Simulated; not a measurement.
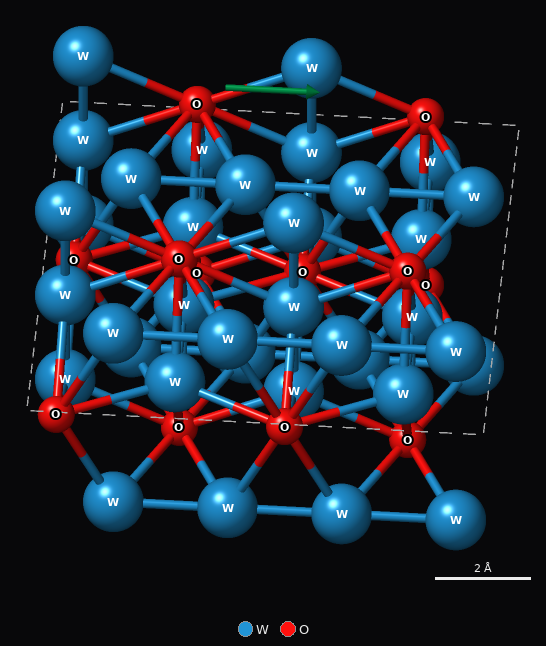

A scan of a crystal of W3O (Pm-3n): the crystal above a cut along the (1 0 0) plane of the conventional cell (between a plane of O/W below and one of W above, 1.21 Å apart) is slid rigidly by fractions of an in-plane lattice vector 4.83 Å long (a generalised stacking fault). One cut stands in each cell, which starts 9.7 Å high; nothing is relaxed, and the dashed outline marks the cut, the arrow on top the direction of slip. The picture shows the perfect crystal around the cut (dashed). A ball-and-stick model of the layers on both sides of the cut, seen obliquely from above.

Computed with DFT PBEsol, scalar-relativistic, plane waves, PAW. Settings: plane-wave cutoff 420 eV; k-point mesh 8 × 8 × 4; occupations gaussian; smearing width 0.15 eV; no spin polarisation. Energies (free energies at the smearing named) are counted from the relaxed crystal.

Input file:
```yaml
crystal:
  lattice:
    - [0.0, -4.8313496527, 0.0]
    - [0.0, 0.0, -4.8313496527]
    - [9.6626993054, 0.0, 0.0]
  atoms:
    - { symbol: W, position: [0.25, 0.0, 0.25] }
    - { symbol: W, position: [0.25, 0.0, 0.75] }
    - { symbol: W, position: [0.5, 0.25, 0.5] }
    - { symbol: W, position: [0.5, 0.25, 0.0] }
    - { symbol: W, position: [1.0, 0.5, 0.125] }
    - { symbol: W, position: [1.0, 0.5, 0.625] }
    - { symbol: W, position: [0.75, 1.0, 0.25] }
    - { symbol: W, position: [0.75, 1.0, 0.75] }
    - { symbol: W, position: [0.5, 0.75, 0.5] }
    - { symbol: W, position: [0.5, 0.75, 0.0] }
    - { symbol: W, position: [0.0, 0.5, 0.375] }
    - { symbol: W, position: [0.0, 0.5, 0.875] }
    - { symbol: O, position: [0.5, 0.5, 0.25] }
    - { symbol: O, position: [0.5, 0.5, 0.75] }
    - { symbol: O, position: [0.0, 1.0, 0.5] }
    - { symbol: O, position: [0.0, 1.0, 0.0] }
basis:
  ecutwfc: 420
kpoints:
  mp_grid: { grid: [8, 8, 4] }
hamiltonian:
  xc: pbesol
scf:
  occupations: { method: gaussian, width: 0.15 }
output:
  forces: true
  stress: true
  eigenvalues: true
  write_density: true
  write_potential: true
  elf: true
  volumetric_format: npy
```

Command:
```bash
dft run input.yaml --threads 2 --pin off --max-ram 5120MiB --backend cpu --events-out ev --progress --plain --runs-dir out
```

Question: Predict the energy profile (the slip: 0.00, 0.10, 0.20, 0.30, 0.40, 0.60, 0.80, 1.00).

Answer:
| slip (fraction of the lattice vector) | γ (mJ/m²) |
| --- | --- |
| 0.00 | 0 |
| 0.10 | 338 |
| 0.20 | 1889 |
| 0.30 | 5998 |
| 0.40 | 12726 |
| 0.60 | 12726 |
| 0.80 | 1889 |
| 1.00 | 0 |

Points that are alike by symmetry were computed once.

The curve starts and ends at zero, since a full lattice vector restores the crystal. Its highest computed point is 12726 mJ/m² at slip 0.40 and 0.60. The points are too sparse to place its extrema closely. Relaxation across the fault would lower the values.

The computed profile (hollow markers are points alike by symmetry):

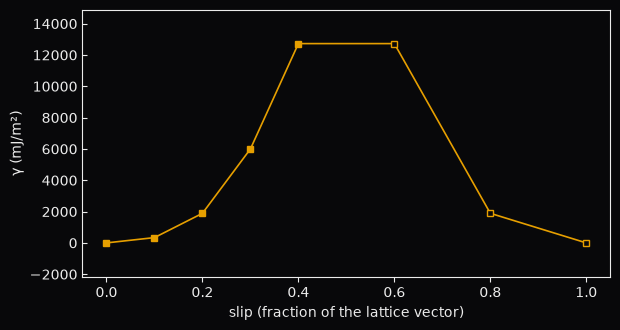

Timing: 5 of the runs behind this (PBEsol single point; inputs of 16 atoms) took 31 to 82 s of wall time each (median 76 s), on 2 threads of AMD EPYC 7R43 (Zen 3). The hosts were shared, and the program was a development build.
